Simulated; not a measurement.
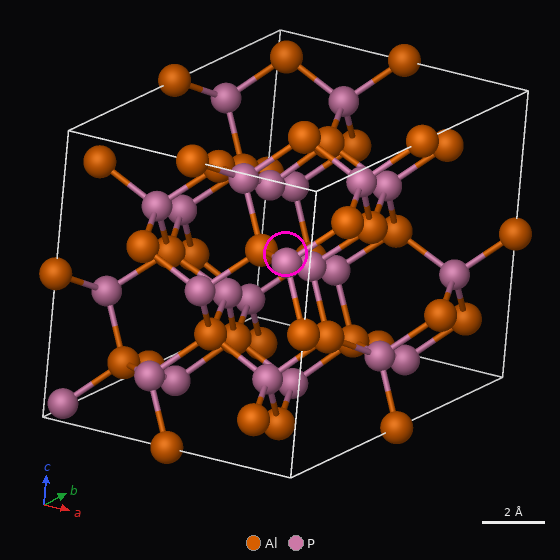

The structure above is drawn in ball-and-stick style and viewed from a general direction. The edges of the supercell are marked. The host is AlP, in a cell of 48 sites, and the cell carries a charge of -1. A ring marks the defect's site.

Find the defect and describe its site.

An aluminium vacancy. Around the empty site lie four P at about 2.3 Å.

The atoms were relaxed in the host's cell with DFT PBE, scalar-relativistic, plane waves, PAW.

Run time: the PBE relaxation behind this (47 atoms in its input) took 54 s of wall time on 4 threads of Arm Neoverse V1, with a peak memory of 1.7 GiB. The machine was shared, so the time is rough. The program was a development build.
